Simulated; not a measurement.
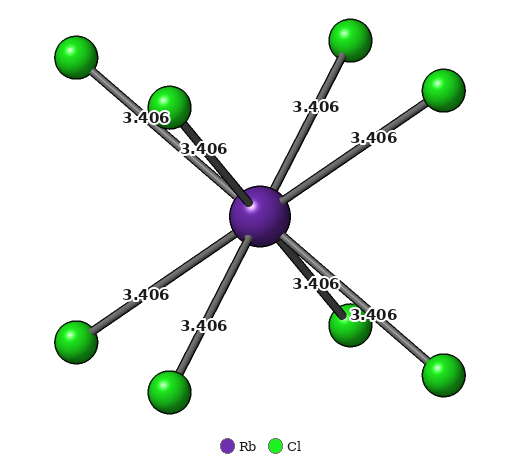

The surroundings of site Rb1 (at 0.000, 0.000, 0.000) in RbCl in space group Pm-3m, with bond lengths in Å.

Origin of the cell: a calculation's input that goes back to an entry of the Crystallography Open Database (an earlier step may have relaxed or displaced it).

```xyz
2
Lattice="3.9325 0.0000 0.0000 0.0000 3.9325 0.0000 0.0000 0.0000 3.9325" Properties=species:S:1:pos:R:3 pbc="T T T"
Rb    0.0000    0.0000    0.0000
Cl    1.9662    1.9662    1.9662
```

Bond valence s = exp((R0 − d)/b), R0 fitted to published crystal structures with b = 0.37 Å; R0 in Å: Rb+–Cl 2.624.

> Calculate the bond-valence sum of Rb1 from the bonds drawn.

8 × 0.121 = 0.97 v.u., against a formal valence of 1: a close match.

> And over the whole structure?

| site | x, y, z | formal valence | bond-valence sum | difference |
| --- | --- | --- | --- | --- |
| Rb1 | 0.000, 0.000, 0.000 | +1 | 0.97 | -0.03 |
| Cl1 | 0.500, 0.500, 0.500 | −1 | 0.97 | -0.03 |

These sums include all anions within 5 Å. The global instability index (root mean square of the differences over all atoms) is 0.03 v.u.: little strain. The cell was not relaxed for this table, and a volume that is off by a few per cent shifts all sums together.

Run time: the HSE06 single point behind this (2 atoms in its input) took 4.7 s (wall time) on 4 threads of Intel Xeon Platinum 8488C (Sapphire Rapids). Command: `dft run input.yaml --threads 4 --pin off --max-ram 3686MiB --backend cpu --events-out ev --progress --plain --runs-dir out`. The host was shared with other jobs. The program was a development build.
